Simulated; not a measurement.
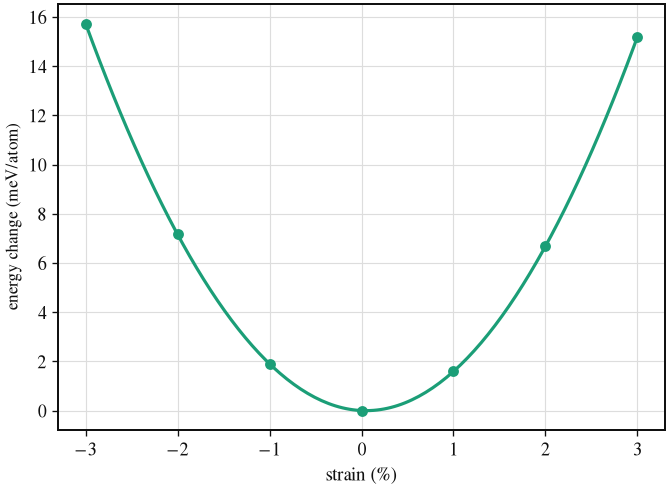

The picture above shows the energy change against strain.

Calculation: energy, stress and cell of a relaxed crystal along a series of strains, atoms and what the cell freedom names relaxed within the symmetry; stress is positive in compression; plane waves with PAW datasets, Γ-centred k mesh; energies extrapolated to zero smearing. Level: PBEsol, no spin polarisation.

For which of these solids was it computed?
A. K, Im-3m (No. 229), 71.8 Å³/atom, strain kind biaxial ab
B. Y, P6_3/mmc (No. 194), 31.3 Å³/atom, strain kind biaxial ab
C. MgI₂, P-3m1 (No. 164), 34.6 Å³/atom, strain kind biaxial ab
D. BW₂, I4/mcm (No. 140), 12.1 Å³/atom, strain kind isotropic

B, Y: energy change from 0.00 meV/atom to 15.73 meV/atom. The others give: BW₂, energy change from 0 meV/atom to 518 meV/atom; K, energy change from −0.29 meV/atom to 2.17 meV/atom; MgI₂, energy change from 0.00 meV/atom to 27.51 meV/atom.

For BW₂, limits of the calculation: far from the equilibrium volume; given cell holds a small stress on this mesh.

For K, limits of the calculation: stress is not monotonic along the series.

Wall times: PBEsol single point (4 runs, 2 to 12 atoms), 3.4 to 55 s each; PBEsol cell relaxation (18 runs, 2 to 3 atoms), 16 to 86 s each; PBEsol relaxation (6 runs, 12 atoms), 2.9 to 4.7 min each. They ran on one thread of various Arm Neoverse processors. Each time covers all that its run computed. The hosts were shared, so the times are rough. The program was a development build.
